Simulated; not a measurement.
The compound is NbTe2 (space group P-3m1, No. 164), taken as the geometry relaxed with the program, DFT PBE, scalar-relativistic, plane waves, PAW.

```cif
data_structure
_symmetry_space_group_name_H-M 'P-3m1'
_symmetry_Int_Tables_number 164
_cell_length_a 3.6841
_cell_length_b 3.6841
_cell_length_c 7.3101
_cell_angle_alpha 90.000
_cell_angle_beta 90.000
_cell_angle_gamma 120.000
_cell_volume 85.92
loop_
_atom_site_label
_atom_site_type_symbol
_atom_site_symmetry_multiplicity
_atom_site_Wyckoff_symbol
_atom_site_fract_x
_atom_site_fract_y
_atom_site_fract_z
_atom_site_occupancy
Nb1 Nb 1 a 0.00000 0.00000 0.00000 1
Te1 Te 2 d 0.66667 0.33333 0.74797 1
```

Describe how the polyhedra about Nb are linked (bonds: Nb–Te below 3.2 Å).

Nb: NbTe6 octahedron, sharing edges with six neighbours.

They form layers of edge-sharing octahedra parallel to (001).

Centre to centre across a shared edge: 3.68 Å.

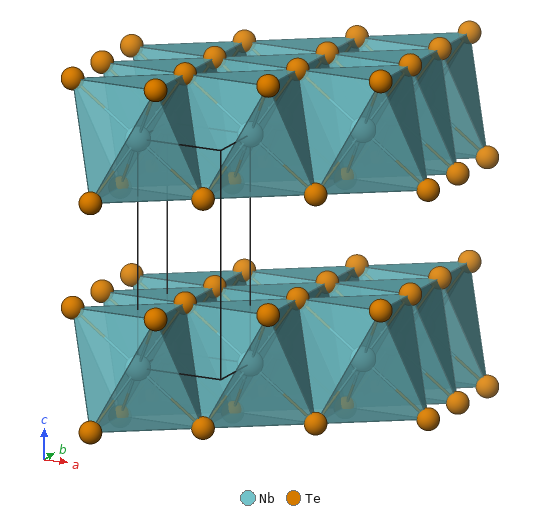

Polyhedra are drawn about Nb (bonds: Nb–Te below 3.2 Å); other atoms are plain spheres.

A run of the PBE cell relaxation behind this (3 atoms in its input) took 5.2 min of wall time on one thread (processor not recorded). The program was a development build.
